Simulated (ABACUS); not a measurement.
Run report: Al, geometry relaxation (part 2 of 2)

The same run, continued: Al (1 atom in the cell); Kohn-Sham DFT of a periodic cell, PBE, PseudoDojo NC SR 0.4.1 PBE standard, no spin polarisation (ABACUS 3.10.1); cutoff 557.83 eV, 9×9×9 k-mesh, fermi-dirac of 0.05 eV. The structure derives from an entry of the Crystallography Open Database.

Geometry of the input (Å; fractional positions):
```
0.0000  2.0248  2.0248
2.0248  0.0000  2.0248
2.0248  2.0248  0.0000
Al 0.0000  0.0000  0.0000
```

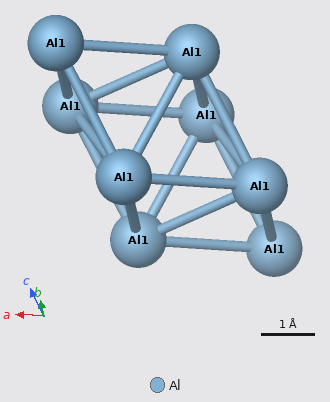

Figure 1. The geometry at step 1 of the log (ball-and-stick view of the cell of the calculation, seen at an oblique angle; atoms are numbered from 1 in the order of the input).

## Output, continued
```
----------------------------------------------------------
 E_KohnSham     -4.6332838408        -63.0390606866
 E_Harris       -4.6126143988        -62.7578384999
 E_Fermi        0.5785110650         7.8710468401
----------------------------------------------------------

 PW ALGORITHM --------------- ION=   1  ELEC=   2--------------------------------

 Density error is 0.000681027744832
                          Error Threshold = 0.000191739045886
----------------------------------------------------------
     Energy           Rydberg                 eV
----------------------------------------------------------
 E_KohnSham     -4.6331234909        -63.0368790137
 E_Harris       -4.6251515756        -62.9284155421
 E_Fermi        0.5766444132         7.8456497391
----------------------------------------------------------

 PW ALGORITHM --------------- ION=   1  ELEC=   3--------------------------------

 Density error is 5.9337265913e-07
                          Error Threshold = 2.27009248277e-05
----------------------------------------------------------
     Energy           Rydberg                 eV
----------------------------------------------------------
 E_KohnSham     -4.6331432188        -63.0371474253
 E_Harris       -4.6331403714        -63.0371086848
 E_Fermi        0.5760007907         7.8368928059
----------------------------------------------------------

 PW ALGORITHM --------------- ION=   1  ELEC=   4--------------------------------

 Density error is 2.49959798853e-08
                          Error Threshold = 1.97790886377e-08
----------------------------------------------------------
     Energy           Rydberg                 eV
----------------------------------------------------------
 E_KohnSham     -4.6331449017        -63.0371703222
 E_Harris       -4.6330913065        -63.0364411227
 E_Fermi        0.5760159045         7.8370984405
----------------------------------------------------------

 PW ALGORITHM --------------- ION=   1  ELEC=   5--------------------------------

 Density error is 5.65835013317e-11
                          Error Threshold = 8.33199329509e-10
----------------------------------------------------------
     Energy           Rydberg                 eV
----------------------------------------------------------
 E_KohnSham     -4.6331449024        -63.0371703328
 E_KS(sigma->0) -4.6329562919        -63.0346041554
 E_Harris       -4.6331429976        -63.0371444164
 E_band         0.7645447735         10.4021652960
 E_one_elec     2.9154188188         39.6663079918
 E_Hartree      0.0074220409         0.1009820467
 E_xc           -2.1635236055        -29.4362487917
 E_Ewald        -5.3920849356        -73.3630792248
 E_entropy(-TS) -0.0003772210        -0.0051323548
 E_descf        0.0000000000         0.0000000000
 E_exx          0.0000000000         0.0000000000
 E_Fermi        0.5760125997         7.8370534758
----------------------------------------------------------

 charge density convergence is achieved
 final etot is -63.037170333 eV
 EFERMI = 7.8370534758 eV

 STATE ENERGY(eV) AND OCCUPATIONS    NSPIN == 1
[... levels at 9 further k points ...]

------------------------------------------------------------------------------------------
 TOTAL-FORCE (eV/Angstrom)
------------------------------------------------------------------------------------------
                       Al1         0.0000000000         0.0000000000         0.0000000000
------------------------------------------------------------------------------------------

----------------------------------------------------------------
 TOTAL-STRESS (KBAR)
----------------------------------------------------------------
        -4.2198333452        -0.0000000000         0.0000000000
        -0.0000000000        -4.2198333452         0.0000000000
        -0.0000000000         0.0000000000        -4.2198333452
----------------------------------------------------------------
 TOTAL-PRESSURE: -4.219833 KBAR

 Largest gradient in force is 0.000000 eV/A.
 Threshold is 0.010000 eV/A.

 Largest gradient in stress is 4.219833 kbar.
 Threshold is 1.000000 kbar.

 Relaxation is not converged yet!
DIRECT COORDINATES
    atom                   x                   y                   z     mag                  vx                  vy                  vz
taud_Al1            0.0000000000        0.0000000000        0.0000000000  0.0000        0.0000000000        0.0000000000        0.0000000000

                          Volume (Bohr^3) = 111.307502
                             Volume (A^3) = 16.494050

 Lattice vectors: (Cartesian coordinate: in unit of a_0)
            +0.000000           +2.020378           +2.020378
            +2.020378           +0.000000           +2.020378
            +2.020378           +2.020378           +0.000000
 Reciprocal vectors: (Cartesian coordinate: in unit of 2 pi/a_0)
            -0.247478           +0.247478           +0.247478
            +0.247478           -0.247478           +0.247478
            +0.247478           +0.247478           -0.247478

 -------------------------------------------
 STEP OF RELAXATION : 2
 -------------------------------------------

[... set-up of the moved cell ...]

 PW ALGORITHM --------------- ION=   2  ELEC=   1--------------------------------
 Notice: Threshold on eigenvalues was too large.
 hsover_error=0.030000 > DRHO=0.000000
 Origin diag ethr = 0.010000
 New diag ethr = 0.000000

 Density error is 0.000000020191
                          Error Threshold = 0.000000002132
----------------------------------------------------------
     Energy           Rydberg                 eV
----------------------------------------------------------
 E_KohnSham     -4.6331530975        -63.0372818323
 E_Harris       -4.6331779883        -63.0376204893
 E_Fermi        0.5809343905         7.9040178751
----------------------------------------------------------

 PW ALGORITHM --------------- ION=   2  ELEC=   2--------------------------------

 Density error is 0.000000002347
                          Error Threshold = 0.000000000673
----------------------------------------------------------
     Energy           Rydberg                 eV
----------------------------------------------------------
 E_KohnSham     -4.6331530984        -63.0372818444
 E_KS(sigma->0) -4.6329614964        -63.0346749659
 E_Harris       -4.6331623651        -63.0374079247
 E_band         0.7754898018         10.5510800452
 E_one_elec     2.9306223989         39.8731633108
 E_Hartree      0.0074823073         0.1018020130
 E_xc           -2.1669744587        -29.4832000587
 E_Ewald        -5.4039001419        -73.5238333523
 E_entropy(-TS) -0.0003832039        -0.0052137571
 E_descf        0.0000000000         0.0000000000
 E_exx          0.0000000000         0.0000000000
 E_Fermi        0.5809384280         7.9040728086
----------------------------------------------------------

 charge density convergence is achieved
 final etot is -63.03728184445 eV
 EFERMI = 7.90407280857 eV

 STATE ENERGY(eV) AND OCCUPATIONS    NSPIN == 1
 1/9 kpoint (Cartesian) = 0.00000 0.00000 0.00000 (531 pws)
       1      -3.206584       0.002743
       2      20.548141       0.000000
       3      20.548141       0.000000
       4      20.548141       0.000000
       5      22.025927       0.000000
       6      22.025927       0.000000

 2/9 kpoint (Cartesian) = 0.02750 0.02750 0.02750 (516 pws)
       1      -2.871216       0.021948
       2      16.811209       0.000000
       3      19.723320       0.000000
       4      19.723320       0.000000
       5      22.676499       0.000000
       6      23.340430       0.000000

 3/9 kpoint (Cartesian) = 0.05500 0.05500 0.05500 (504 pws)
       1      -1.869770       0.021948
       2      12.414946       0.000000
       3      18.951366       0.000000
       4      18.951366       0.000000
       5      22.348346       0.000000
       6      23.177084       0.000000

 4/9 kpoint (Cartesian) = 0.08249 0.08249 0.08249 (492 pws)
       1      -0.215825       0.021948
       2       8.428927       0.000001
       3      18.698614       0.000000
       4      18.698614       0.000000
       5      21.287344       0.000000
       6      21.287344       0.000000

 5/9 kpoint (Cartesian) = 0.10999 0.10999 0.10999 (489 pws)
       1       2.067868       0.021948
       2       4.968204       0.021948
       3      19.000585       0.000000
       4      19.000585       0.000000
       5      19.867559       0.000000
       6      19.867559       0.000000

 6/9 kpoint (Cartesian) = 0.00000 0.00000 0.05500 (516 pws)
       1      -2.759592       0.016461
       2      18.163830       0.000000
       3      18.163830       0.000000
       4      18.431730       0.000000
       5      21.084549       0.000000
       6      23.281349       0.000000

[... levels at 3 further k points ...]

------------------------------------------------------------------------------------------
 TOTAL-FORCE (eV/Angstrom)
------------------------------------------------------------------------------------------
                       Al1         0.0000000000         0.0000000000         0.0000000000
------------------------------------------------------------------------------------------

----------------------------------------------------------------
 TOTAL-STRESS (KBAR)
----------------------------------------------------------------
         0.9630588802        -0.0000000000         0.0000000000
         0.0000000000         0.9630588802        -0.0000000000
         0.0000000000        -0.0000000000         0.9630588802
----------------------------------------------------------------
 TOTAL-PRESSURE: 0.963059 KBAR

 Largest gradient in force is 0.000000 eV/A.
 Threshold is 0.010000 eV/A.

 Largest gradient in stress is 0.963059 kbar.
 Threshold is 1.000000 kbar.

 Relaxation is converged!

 --------------------------------------------
 !FINAL_ETOT_IS -63.0372818444456655 eV
 --------------------------------------------
```

## Trajectory as extended XYZ (Å, eV, eV/Å), 2 frames, from step=0 to step=1
```
1
Lattice="0.0000 2.0248 2.0248 2.0248 0.0000 2.0248 2.0248 2.0248 0.0000" Properties=species:S:1:pos:R:3:forces:R:3 step=0 energy=-63.03717 pressure_GPa=-0.42
Al    0.0000    0.0000    0.0000    0.0000   0.0000   0.0000
1
Lattice="0.0000 2.0204 2.0204 2.0204 0.0000 2.0204 2.0204 2.0204 0.0000" Properties=species:S:1:pos:R:3:forces:R:3 step=1 energy=-63.03728 pressure_GPa=0.10
Al    0.0000    0.0000    0.0000    0.0000   0.0000   0.0000
```

Command: `OMP_NUM_THREADS=1 mpirun -np 4 abacus > log`.
